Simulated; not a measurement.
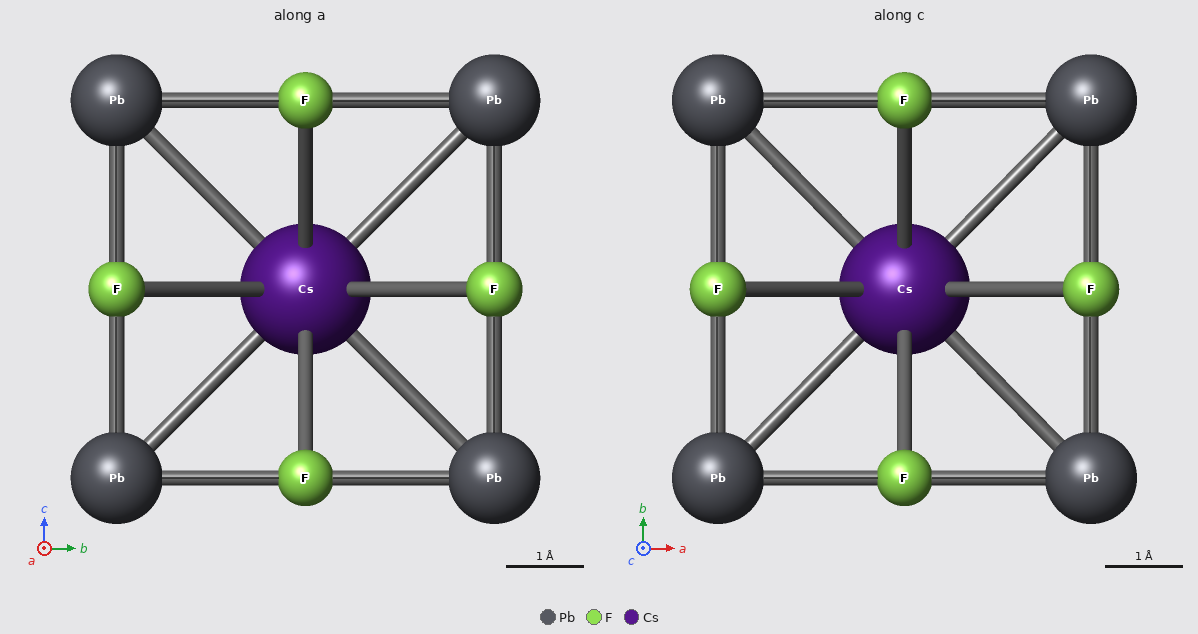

Shown here is a ball-and-stick view of the crystal, taken along the a axis and along the c axis. The unit cell is outlined; an atom on or near a face, edge or corner is repeated at each equivalent position.

CsPbF3, a = 4.86 Å, b = 4.92 Å, c = 4.92 Å, α = 90.00°, β = 90.00°, γ = 90.00°.

The calculation used DFT PBE, scalar-relativistic, plane waves, PAW, with a kinetic-energy cutoff of 420 eV, k-point mesh 6×6×6, Gaussian smearing of 0.02 eV, no spin polarisation.

Question: Classify it as metallic or gapped, with the value.

Answer: A semiconductor at this level, with a gap of 2.92 eV.

Question: How far is the cell from zero pressure?

Answer: The computed pressure is 0.3 GPa (compressed: it would expand). The stress isn't hydrostatic: its largest component is 0.8 GPa in size.

It goes back to a structure as deposited in the Crystallography Open Database. Later steps of the study changed the cell or its atoms. A calculation with the program used it as input.

Run time: the run behind this (5 atoms in its input, 2 SCF iterations) took 14 s of wall time on one thread of Intel Xeon Platinum 8488C (Sapphire Rapids), with a peak memory of 0.48 GiB. The host was shared, and the program was a development build.
